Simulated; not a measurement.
System: Hf3Te2, space group I4/mmm, 5 atoms in the cell.

```yaml
crystal:
  lattice:
    - [-1.85427, 1.85427, 9.49310]
    - [1.85427, -1.85427, 9.49310]
    - [1.85427, 1.85427, -9.49310]
  atoms:
    - { symbol: Hf, position: [0.91013, 0.91013, 0.00000] }
    - { symbol: Hf, position: [0.08987, 0.08987, 0.00000] }
    - { symbol: Hf, position: [0.50000, 0.50000, 0.00000] }
    - { symbol: Te, position: [0.33936, 0.33936, 0.00000] }
    - { symbol: Te, position: [0.66064, 0.66064, 0.00000] }
```

Level of theory: DFT r2SCAN, scalar-relativistic, plane waves, PAW, no spin polarisation, 14×14×14 k mesh, 500 eV cutoff.

What Bader charges does it give?

The Bader charges are Hf from +0.64 to +0.77 e and Te −1.09 e. Electrons move from Hf to Te, 2.2 e a cell.

Spin-orbit coupling is left out, which matters for Hf.

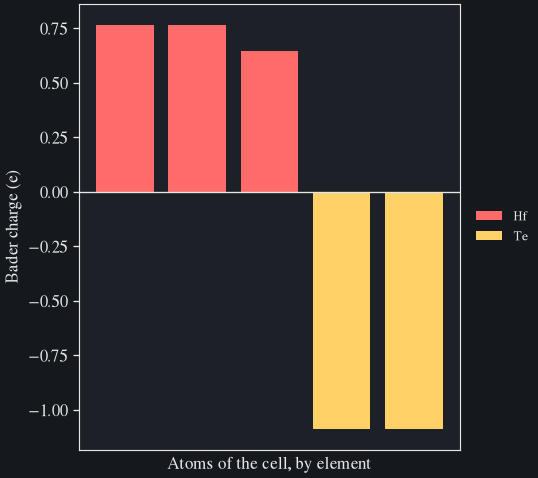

Bader charges of the atoms (positive: electrons lost).

Run time: the r2SCAN single point behind this (5 atoms in its input) took 6 min (wall time) on one thread of Intel Xeon 6975P-C (Granite Rapids), with a peak memory of 2 GiB. The host was shared with other jobs. The program was a development build.
